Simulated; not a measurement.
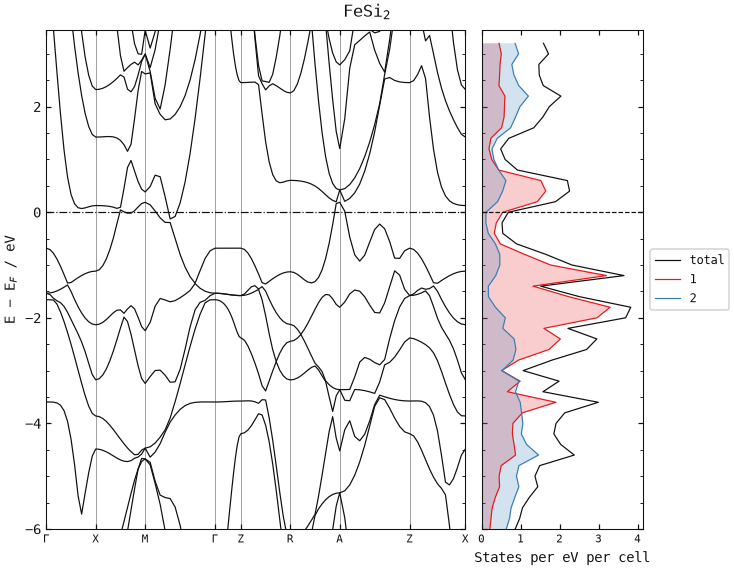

Band structure and density of states. Energies are counted from the Fermi level. The path runs straight from each named point to the next. The partial curves are projected on atomic shells.

Calculation on FeSi$_{2}$, space group P4/mmm, 3 atoms in the cell.

Method: DFT, PBE, all-electron LAPW, scalar-relativistic, spin-polarised, 14×14×7 k mesh, Fermi-Dirac smearing of 0.08 eV.

Question: Assign each number in the legend. The candidates: Fe, Si.

Answer: 1 is Fe; 2 is Si.

Question: Is there a gap at the Fermi level?

Answer: A metal: 2 bands cross the Fermi level along this path.

The atoms aren't at rest in this cell (largest force 0.5 eV/Å), so the relaxed material can differ. Some starting moments didn't survive the run.

Cost: the run behind this (3 atoms in its input) took 77 s on one thread of Intel Xeon 6975P-C (Granite Rapids), with a peak memory of 1 GiB. The host was shared, so the time is rough. The program was a development build.
